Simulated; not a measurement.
The coordinates of a crystal:

```
CELL_PARAMETERS angstrom
5.25770 0.00000 0.00000
0.00000 5.25770 0.00000
0.00000 0.00000 5.36500
ATOMIC_POSITIONS crystal
Si 0.75000 0.25000 0.25000
Si 0.25000 0.75000 0.25000
Si 0.25000 0.25000 0.75000
Co 0.00000 0.00000 0.00000
Si 0.25000 0.25000 0.25000
Si 0.75000 0.75000 0.75000
Co 0.50000 0.50000 0.00000
Si 0.75000 0.75000 0.25000
Co 0.50000 0.00000 0.50000
Si 0.75000 0.25000 0.75000
Co 0.00000 0.50000 0.50000
Si 0.25000 0.75000 0.75000
```

> Work out the structure from the coordinates.

The solid is CoSi$_{2}$. Strictly the space group is I4/mmm (No. 139, within 0.01 Å). It is a distorted form of a face-centred cubic structure, space group Fm-3m (No. 225) within 0.25 Å: fluorite (CaF₂ type). Cell content: 4 Co, 8 Si, that is 4 formula units. The polyhedra are CoSi8 cubes; they share edges. About every Si there are four Co in a tetrahedral arrangement at 2.29 Å. Co bonds to eight Si in a cubic arrangement at 2.29 Å. The bonds build a three-dimensional framework.

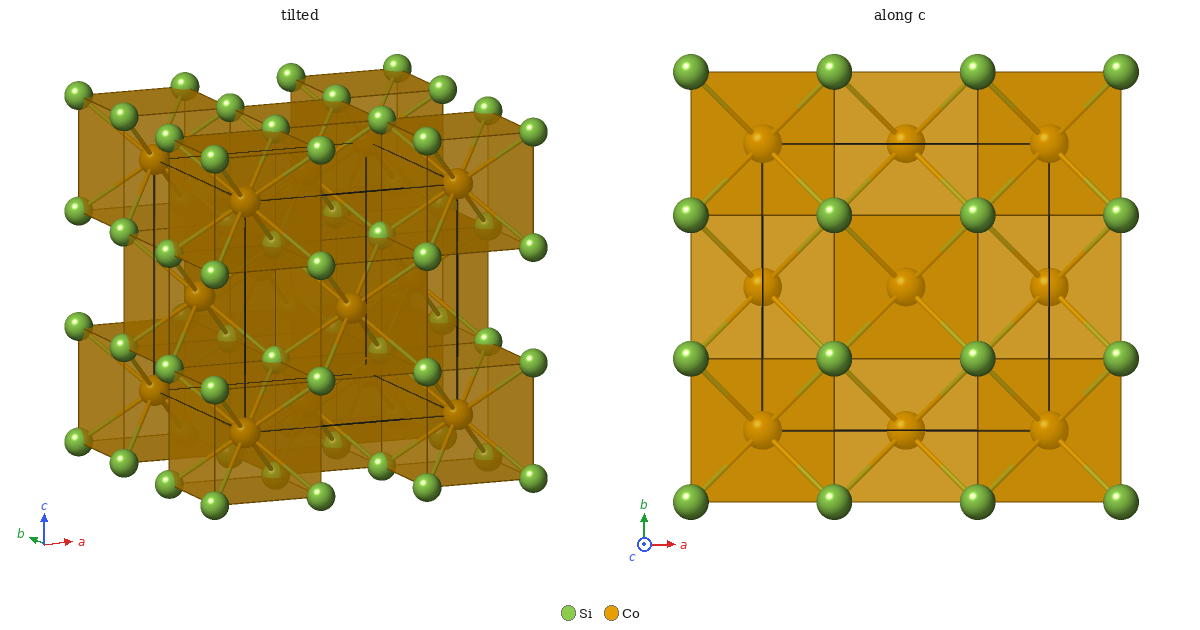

Shown here is a polyhedral view of the crystal, taken slightly off an axis and along the c axis. Atoms at the boundary of the drawn cell (a repeat of the simulation cell) (the box) are drawn once for each face, edge or corner they touch. A few atoms beyond the faces are included. Colours: cobalt orange, silicon green.

Starting structure: a structure as deposited in the Crystallography Open Database. The cell was then strained or its atoms displaced on purpose. It was the input of a calculation with the program.

The run behind this (3 atoms in its input) took 90 s (wall time) on one thread of Arm Neoverse V2, with a peak memory of 0.87 GiB. Launch command: `dft run input.yaml --threads 1 --pin off --max-ram 6144MiB --backend cpu --events-out ev --progress --plain --runs-dir out`. The host was shared, so the time is rough. The program was a development build.
